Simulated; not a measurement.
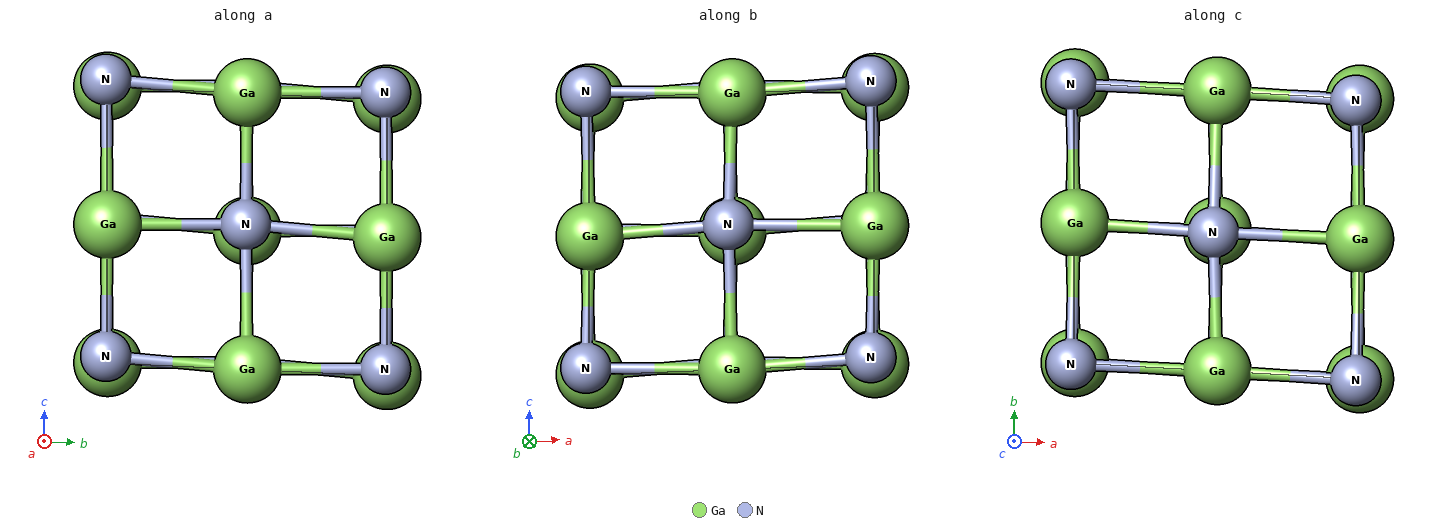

Drawn in the ball-and-stick manner and seen along the a axis, along the b axis and along the c axis. The wireframe shows the drawn cell (a repeat of the simulation cell).

The box has a = 4.44 Å, b = 4.36 Å, c = 4.30 Å, α = 92.78°, β = 87.71°, γ = 93.36°.

Connected in the drawing: Ga–N up to 2.51 Å (cut-off distances).

The composition is GaN.

> What is Ga bonded to?

Each Ga has six N in a distorted octahedral arrangement at about 2.1 to 2.3 Å.

> What kind of network do the bonds form?

The bonds build a three-dimensional framework.

> What pseudo-symmetry does the cell have?

It is a distorted form of a face-centred cubic structure, space group Fm-3m (No. 225) within 0.45 Å: rock salt (NaCl type).

The structure was taken from a structure listed in the Materials Project. The cell was then strained or its atoms displaced on purpose. It was the input of a calculation with the program.

At this level of theory the cell isn't at rest (stretched, at -16 GPa), so its distances can differ from those at equilibrium, the more so the softer the solid.

Run time: the PBEsol single point behind this (2 atoms in its input) took 19 s on one thread (processor not recorded). Command: `dft run input.yaml --threads 1 --pin off --max-ram 1331MiB --backend cpu --events-out ev --progress --plain --runs-dir out`. The program was a development build.
